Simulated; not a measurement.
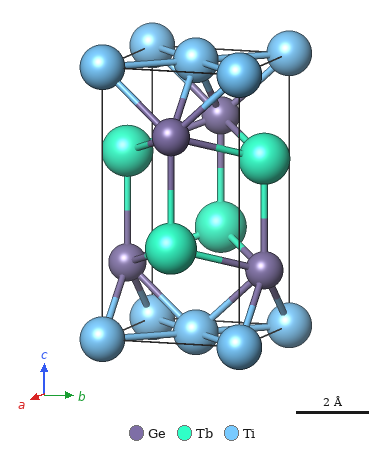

Figure: ball-and-stick view slightly off an axis. The conventional unit cell is drawn as a box.

The cell is given by a = 4.06 Å, b = 4.06 Å, c = 7.67 Å, α = 90.00°, β = 90.00°, γ = 90.00°.

Bonding distances used: Ge–Tb up to 3.75 Å, Ge–Ti up to 3.47 Å, Ti–Ti up to 2.94 Å (cut-off distances).

**Find the formula by counting the atoms in the cell.**

TbTiGe. The cell holds 2 Tb, 2 Ti, 2 Ge, counting shared atoms by their share.

**Name the space group.**

P4/nmm (No. 129), with Ge on 2c, Tb on 2c and Ti on 2a.

**How far does the bonding extend?**

The bonds build a three-dimensional framework.

This is a structure as deposited in the Crystallography Open Database, scaled to 99.9 % of the listed volume, not relaxed. It was run through an electronic-structure code as a DFT input.

Timing: the run behind this (6 atoms in its input) needed 81 s on one thread (processor not recorded). The program was a development build.
